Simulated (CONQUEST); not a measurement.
# SiC: 7 runs along one coordinate

System: SiC (F-43m, 4 atoms in the cell).
Method: Kohn-Sham DFT of a periodic cell, PBEsol, PseudoDojo NC PBEsol, no spin polarisation (CONQUEST 1.3).

The 7 runs differ only in the geometry, by an even scaling of the cell at fixed fractional positions. The structure derives from an entry of the Crystallography Open Database.

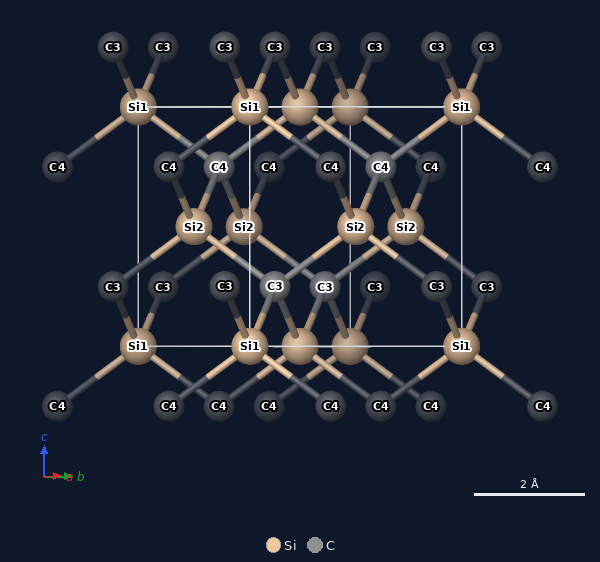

Figure 1. The structure of run 4 (ball-and-stick view of the cell 2 times as large as that of the calculation, set on its symmetry axes, seen at an oblique angle; neighbours outside the cell are drawn fainter; atoms are numbered from 1 in the order of the input).

## Input of run 4
```
IO.Title SiC
IO.Coordinates coords.dat
IO.FractionalAtomicCoords T
IO.Iprint 2
IO.Iprint_init 1
General.NumberOfSpecies 2
General.PseudopotentialType hamann
AtomMove.TypeOfRun static
AtomMove.FullStress T
Grid.PointsAlongX 32
Grid.PointsAlongY 32
Grid.PointsAlongZ 48
DM.SolutionMethod diagon
Diag.MPMesh T
Diag.GammaCentred T
Diag.MPMeshX 9
Diag.MPMeshY 9
Diag.MPMeshZ 6
Diag.kT 0.00183747
minE.SCTolerance 1e-6
SC.MaxIters 100
IO.AtomChargeOutput T
%block ChemicalSpeciesLabel
1 28.090 Si
2 12.010 C
%endblock
```

Command:
```bash
Conquest
```

Lattice vectors (Å) and fractional positions of run 4:
```
   3.081571    0.000000    0.000000
   0.000000    3.081571    0.000000
   0.000000    0.000000    4.358000
Si  0.000000  0.000000  0.000000
Si  0.500000  0.500000  0.500000
C   0.000000  0.500000  0.250000
C   0.500000  0.000000  0.750000
```

Run 2 has the same physical settings and fractional positions; its lattice vectors (Å) are:
```
   3.039923    0.000000    0.000000
   0.000000    3.039923    0.000000
   0.000000    0.000000    4.299101
```

## Results, with one run withheld

| run | volume per atom (Å³) | free energy per atom, from the lowest run given (meV) | pressure (GPa) | gap on the mesh (eV) |
| --- | --- | --- | --- | --- |
| 1 | 9.725 | 40.17 | 18.28 | 1.14 |
| 2 | 9.932 | ? | ? | ? |
| 3 | 10.139 | 7.17 | 7.44 | 1.18 |
| 4 | 10.346 | 0.65 | 2.75 | 1.20 |
| 5 | 10.553 | 0.00 | −1.49 | 1.21 |
| 6 | 10.760 | 4.22 | −5.19 | 1.23 |
| 7 | 10.967 | 13.27 | −8.77 | 1.25 |

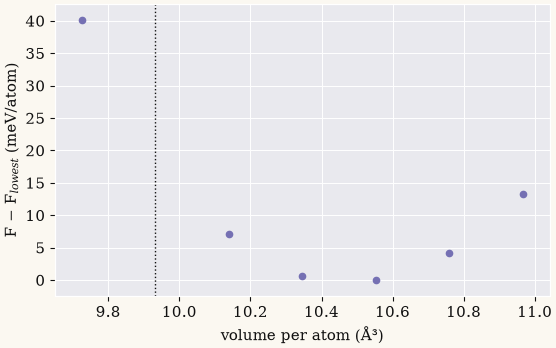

Figure 2. Free energy per atom of the runs given; the dotted line marks run 2.

What should run 2 give?

A cubic polynomial in V^(−2/3) (the Birch–Murnaghan form), fitted to the 6 runs given, misses them by at most 0.08 meV per atom. With x = V^(−2/3) − 0.20986 Å⁻², it reads F = −0.062865 + 718.52 x + 3.5428e+05 x² + 5.4502e+05 x³ (meV per atom). At run 2 it gives 20.08 meV per atom, and the run itself gives 20.10. The slope of the fit gives a pressure −dF/dV of 12.66 GPa there, and the run prints 12.72 GPa. The two needn't agree exactly: the fit is approximate, and the printed stress carries an error of its own. The fit has its minimum at 10.478 Å³ per atom, where V d²F/dV² gives 209 GPa: the bulk modulus at this level, since symmetry fixes the shape and the positions. The gap on the mesh goes, without turning, from 1.14 eV in run 1 to 1.25 eV in run 7; run 2 has 1.16 eV. These are gaps of this functional on this mesh, which can miss the band edges; they aren't the measured gap.

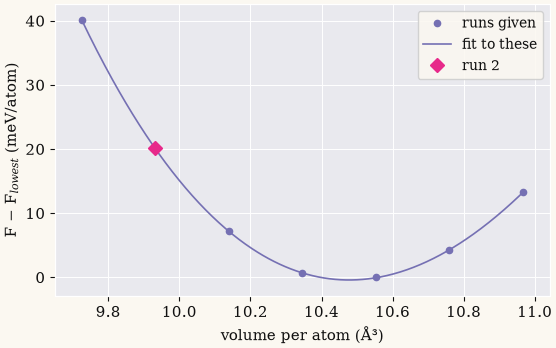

Figure 3. The fit and the withheld run.

## Some lines of the output (run 2)
```
[...]
      Using Fermi-Dirac smearing
          DFT Total Energy                 :       -20.316872394481436 Ha
          Free Energy (E-TS)               :       -20.488021971376014 Ha
          DFT Total Energy                 :       -20.478165664944576 Ha
          DFT Total Energy                 :       -20.483004994620771 Ha
          DFT Total Energy                 :       -20.483043924654240 Ha
          DFT Total Energy                 :       -20.483045221592590 Ha
          DFT Total Energy                 :       -20.483045453238240 Ha
          DFT Total Energy                 :       -20.483045454619766 Ha
      |* DFT total energy        =       -20.483045454619766 Ha
    force: Average pressure:     12.72286160 GPa
```

Notes: With a small basis of atomic orbitals these values can differ much from converged plane-wave results.

Cost: 7 timed runs behind this (PBEsol equation of state) needed 63 to 74 s of wall time each (median 67 s), on one thread of Intel Xeon Platinum 8488C (Sapphire Rapids). The hosts were shared, so the times are rough.
